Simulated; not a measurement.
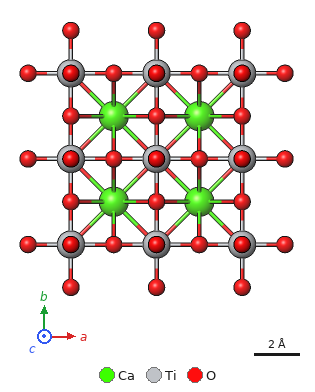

Starting structure of a crystal of CaTiO3 (a generated structure, set up in Pm-3m). A ball-and-stick model of the cell of the calculation, repeated 2 × 2 × 1 with one cell outlined, seen along the c axis.

Case: Ba → Ca on all its sites, cell and atoms relaxed.

Level of theory: DFT PBE, scalar-relativistic, plane waves, PAW.

Input
```yaml
crystal:
  lattice:
    - [3.8385669074, 0.0, 0.0]
    - [0.0, 3.8385669074, 0.0]
    - [0.0, 0.0, 3.8385669074]
  atoms:
    - { symbol: Ca, position: [0.5, 0.5, 0.5] }
    - { symbol: Ti, position: [0.0, 0.0, 0.0] }
    - { symbol: O, position: [0.5, 0.0, 0.0] }
    - { symbol: O, position: [0.0, 0.5, 0.0] }
    - { symbol: O, position: [0.0, 0.0, 0.5] }
basis:
  ecutwfc: 420
kpoints:
  mp_grid: { grid: [8, 8, 8] }
hamiltonian:
  xc: pbe
scf:
  occupations: { method: gaussian, width: 0.02 }
output:
  forces: true
  stress: true
  eigenvalues: true
relax:
  adjacent_minimum: "off"
  f_tol: 0.01
  max_steps: 60
  cell: { stress_tol: 0.1 }
```

Command:
```bash
dft run input.yaml --threads 2 --pin off --max-ram 5120MiB --backend cpu --events-out ev --progress --plain --runs-dir out
```

Question: Predict the outcome.

Answer: No atom moves by more than 0.005 Å relative to the cell. The volume changes by +3.4 %, with a = b = c 3.839 → 3.882 Å (+1.1 %). Near-neighbour distances that change, for instance: Ca1–Ti2 3.324 → 3.362 Å, Ca1–O3 2.714 → 2.745 Å, Ti2–O3 1.919 → 1.941 Å. The space group stays Pm-3m (No. 221). After 3 accepted moves (5 points after the start) the energy has fallen by 37.9 meV per cell of the calculation. All forces vanish by symmetry, so only the cell relaxes. The pressure goes from 6.42 to 0.02 GPa. The SCF was repeated twice at an unchanged geometry on a basis and grid sized afresh for the cell, which shifted the energy by 8.3 meV per cell of the calculation at most. The run took 23 s on 2 threads of Intel(R) Xeon(R) Processor @ 2.50GHz (Skylake/Cascade Lake) (shared host), peak memory 0.4 GiB.

Step by step:

```
step  E − E(0), meV/atom  pressure, GPa  volume, Å³/atom                      note
   0                0.00           6.42           11.312                          
   1               -5.91           1.01           11.622                          
   2               -5.88           0.04           11.683                          
   3               -7.54           0.30           11.683  same geometry, new basis
   4               -7.49           0.01           11.701                          
   5               -7.58           0.02           11.701  same geometry, new basis
```

After the run, drawn alike:

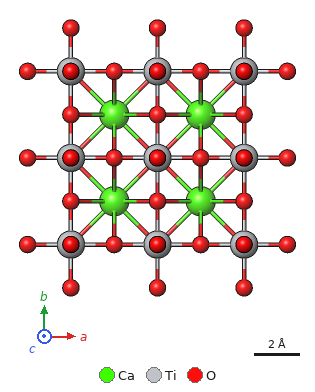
